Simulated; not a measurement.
Consider Al$_{2}$O$_{3}$.

Input file:

```
crystal:
  lattice:
    - [3.1381818458, 0.0, 0.0]
    - [-1.5690909229, 2.7177452001, 0.0]
    - [0.0, 0.0, 7.8776214423]
  atoms:
    - { symbol: Al, position: [0.0, 0.0, 0.277951] }
    - { symbol: Al, position: [0.0, 0.0, 0.722049] }
    - { symbol: O, position: [0.3333333333, 0.6666666667, 0.199454] }
    - { symbol: O, position: [0.6666666667, 0.3333333333, 0.800546] }
    - { symbol: O, position: [0.0, 0.0, 0.5] }
basis:
  ecutwfc: 500
kpoints:
  mp_grid: { grid: [12, 12, 4] }
hamiltonian:
  xc: r2scan
scf:
  occupations: { method: gaussian, width: 0.05 }
output:
  forces: true
  stress: true
  eigenvalues: true
  write_density: true
  write_potential: true
  elf: true
  volumetric_format: npy
```

Launched as:

```sh
dft run input.yaml --threads 1 --pin off --max-ram 2560MiB --backend cpu --events-out ev --progress --plain --runs-dir out
```

Below, planes, directions and counts refer to the conventional cell (a = 3.14 Å, b = 3.14 Å, c = 7.88 Å, α = 90.00°, β = 90.00°, γ = 120.00°).

Space group P-3m1; a structure from a database of computed crystals, not necessarily the ambient phase; changed on purpose from its base cell (strain +0.040 along x and y, +0.040 along z, atoms carried along); not relaxed (largest force 1.2 eV/Å); computed pressure about −20 GPa in this cell.

Computed with DFT r2SCAN, scalar-relativistic, plane waves, PAW.

Question: What can the converged valence pseudo-density and electron localisation function tell about the bonding?

Answer: Al–O (1.75 Å): the density is about 0.79 e/Å³ at the midpoint; the ELF peaks at about 0.85 in the valence shell of O, 0.6 Å from its nucleus, and is about 0.80 at the midpoint.

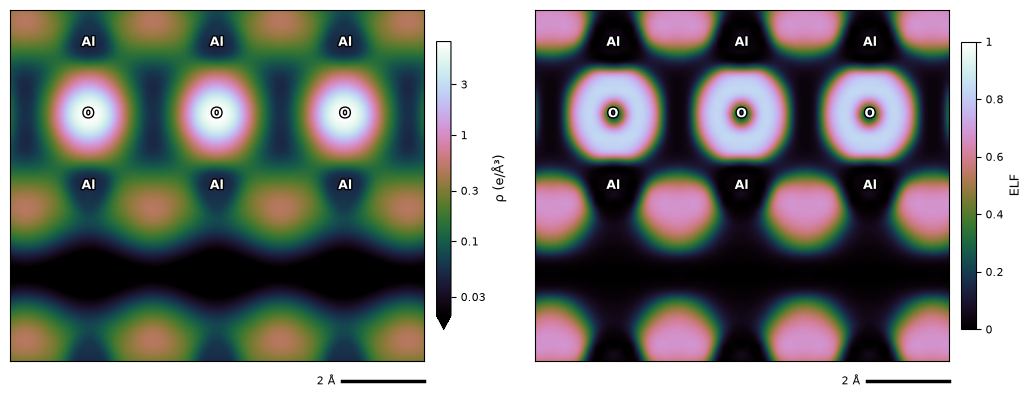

Computed valence pseudo-density and electron localisation function on the (100) plane of the conventional cell, in this order. Atoms just off the plane (O, 0.9 Å away) can leave unmarked features too.

In a PAW calculation such maps are meaningful between the atoms, not at the nuclei.

Timing: the r2SCAN single point behind this (5 atoms in its input) needed 11 s (wall time) on one thread of Intel Xeon at 2.7 GHz, with a peak memory of 0.53 GiB. The host was shared with other jobs. The program was a development build.
